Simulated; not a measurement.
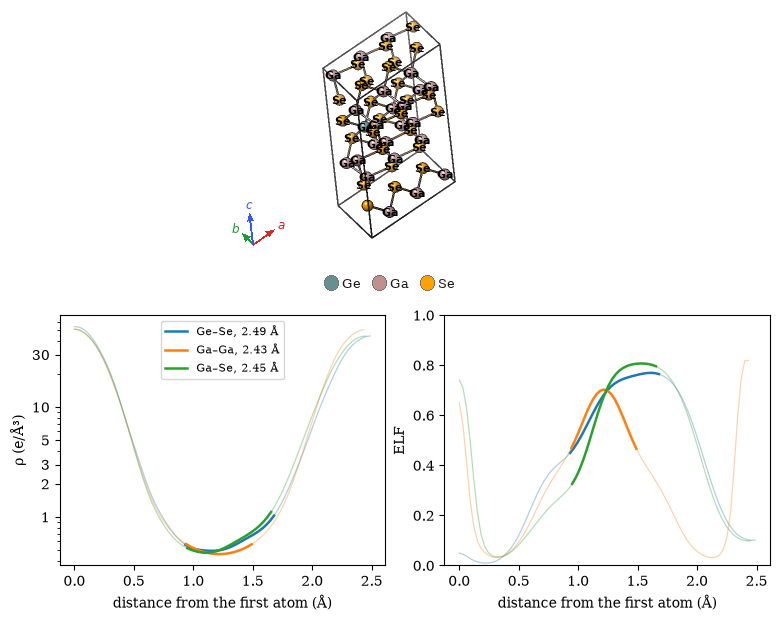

*Ga$_{23}$GeSe$_{24}$ (cell with a defect). Valence charge density (pseudo) and ELF along straight lines between neighbouring atoms. Thin, pale parts lie inside the atomic spheres. The structure is drawn too.*

The program warned that a starting moment wasn't kept; spin-polarised, but the moments vanished.

Level of theory: DFT PBEsol, scalar-relativistic, plane waves, PAW.

Core electrons are frozen (PAW), and the valence fields are smoothed inside the atomic spheres.

The calculation's input:

```
crystal:
  lattice:
    - [-11.2407157535, 0.0, 0.0]
    - [-5.6203578768, 5.4081918885, -8.1684585181]
    - [-5.6203578768, -7.5714686439, -8.1684585181]
  atoms:
    - { symbol: Ge, position: [0.258634777, 0.5871483157, 0.5622487969], spin: 0.2 }
    - { symbol: Ga, position: [0.9253014437, 0.5871483157, 0.5622487969] }
    - { symbol: Ga, position: [0.0919681103, 0.8371483157, 0.3122487969] }
    - { symbol: Ga, position: [0.258634777, 0.0871483157, 0.0622487969] }
    - { symbol: Ga, position: [0.5919681103, 0.5871483157, 0.5622487969] }
    - { symbol: Ga, position: [0.758634777, 0.8371483157, 0.3122487969] }
    - { symbol: Ga, position: [0.9253014437, 0.0871483157, 0.0622487969] }
    - { symbol: Ga, position: [0.4253014437, 0.8371483157, 0.3122487969] }
    - { symbol: Ga, position: [0.5919681103, 0.0871483157, 0.0622487969] }
    - { symbol: Ga, position: [0.0919681103, 0.3371483157, 0.8122487969] }
    - { symbol: Ga, position: [0.758634777, 0.3371483157, 0.8122487969] }
    - { symbol: Ga, position: [0.4253014437, 0.3371483157, 0.8122487969] }
    - { symbol: Ga, position: [0.9075138599, 0.1634560524, 0.6881828946] }
    - { symbol: Ga, position: [0.5741805265, 0.1634560524, 0.6881828946] }
    - { symbol: Ga, position: [0.7408471932, 0.4134560524, 0.4381828946] }
    - { symbol: Ga, position: [0.9075138599, 0.6634560524, 0.1881828946] }
    - { symbol: Ga, position: [0.2408471932, 0.1634560524, 0.6881828946] }
    - { symbol: Ga, position: [0.4075138599, 0.4134560524, 0.4381828946], spin: 0.2 }
    - { symbol: Ga, position: [0.5741805265, 0.6634560524, 0.1881828946] }
    - { symbol: Ga, position: [0.0741805265, 0.4134560524, 0.4381828946] }
    - { symbol: Ga, position: [0.2408471932, 0.6634560524, 0.1881828946] }
    - { symbol: Ga, position: [0.7408471932, 0.9134560524, 0.9381828946] }
    - { symbol: Ga, position: [0.4075138599, 0.9134560524, 0.9381828946] }
    - { symbol: Ga, position: [0.0741805265, 0.9134560524, 0.9381828946] }
    - { symbol: Se, position: [0.1869183888, 0.8374841019, 0.4553457871], spin: 0.2 }
    - { symbol: Se, position: [0.8535850555, 0.8374841019, 0.4553457871] }
    - { symbol: Se, position: [0.0202517222, 0.0874841019, 0.2053457871] }
    - { symbol: Se, position: [0.1869183888, 0.3374841019, 0.9553457871] }
    - { symbol: Se, position: [0.5202517222, 0.8374841019, 0.4553457871] }
    - { symbol: Se, position: [0.6869183888, 0.0874841019, 0.2053457871] }
    - { symbol: Se, position: [0.8535850555, 0.3374841019, 0.9553457871] }
    - { symbol: Se, position: [0.3535850555, 0.0874841019, 0.2053457871] }
    - { symbol: Se, position: [0.5202517222, 0.3374841019, 0.9553457871] }
    - { symbol: Se, position: [0.0202517222, 0.5874841019, 0.7053457871], spin: 0.2 }
    - { symbol: Se, position: [0.6869183888, 0.5874841019, 0.7053457871] }
    - { symbol: Se, position: [0.3535850555, 0.5874841019, 0.7053457871], spin: 0.2 }
    - { symbol: Se, position: [0.4792663076, 0.49641153, 0.2117225214] }
    - { symbol: Se, position: [0.1459329743, 0.49641153, 0.2117225214] }
    - { symbol: Se, position: [0.312599641, 0.74641153, 0.9617225214] }
    - { symbol: Se, position: [0.4792663076, 0.99641153, 0.7117225214] }
    - { symbol: Se, position: [0.812599641, 0.49641153, 0.2117225214] }
    - { symbol: Se, position: [0.9792663076, 0.74641153, 0.9617225214] }
    - { symbol: Se, position: [0.1459329743, 0.99641153, 0.7117225214] }
    - { symbol: Se, position: [0.6459329743, 0.74641153, 0.9617225214] }
    - { symbol: Se, position: [0.812599641, 0.99641153, 0.7117225214] }
    - { symbol: Se, position: [0.312599641, 0.24641153, 0.4617225214] }
    - { symbol: Se, position: [0.9792663076, 0.24641153, 0.4617225214] }
    - { symbol: Se, position: [0.6459329743, 0.24641153, 0.4617225214] }
  host:
    lattice:
      - [1.8734526256, 1.0816383777, 8.1684585181]
      - [-1.8734526256, 1.0816383777, 8.1684585181]
      - [0.0, -2.1632767554, 8.1684585181]
    atoms:
      - { symbol: Ga, position: [0.9502009624, 0.9502009624, 0.9502009624] }
      - { symbol: Ga, position: [0.0494536843, 0.0494536843, 0.0494536843] }
      - { symbol: Se, position: [0.2357233703, 0.2357233703, 0.2357233703] }
      - { symbol: Se, position: [0.4306219829, 0.4306219829, 0.4306219829] }
basis:
  ecutwfc: 420
  xc_grid: 2
kpoints:
  mp_grid: { grid: [2, 2, 2], shift: [0.0, 0.0, 0.0] }
hamiltonian:
  xc: pbesol
scf:
  occupations: { method: gaussian, width: 0.01 }
output:
  forces: true
  stress: false
  eigenvalues: true
  populations: true
  charged_corrections: { defect_position: [0.25863478, 0.58714832, 0.5622488] }
  write_density: true
  write_potential: true
  elf: true
  volumetric_format: npy
magnetization:
  spin_polarized: true
relax:
  adjacent_minimum: "off"
  f_tol: 0.025
  max_steps: 45
```

Run with:

```sh
dft run input.yaml --threads 4 --pin off --max-ram 10240MiB --backend cpu --events-out ev --progress --plain --runs-dir out
```

The fields are those of the run's last geometry, not of the input's.

### Compare the contacts.

Ge–Se (2.49 Å): ρ at the midpoint is about 0.5 e/Å³; the ELF is about 0.70 at the midpoint.
Ga–Ga (2.43 Å): ρ at the midpoint is about 0.46 e/Å³; the ELF peaks at about 0.70 between the atoms.
Ga–Se (2.45 Å): ρ is about 0.5 e/Å³ halfway; the ELF is about 0.70 at the midpoint.

Time and hardware: the PBEsol relaxation behind this (48 atoms in its input) took 25 min on 4 threads of Intel Xeon at 2.5 GHz (Skylake/Cascade Lake), with a peak memory of 7.3 GiB. The machine was shared with other jobs. The program was a development build.
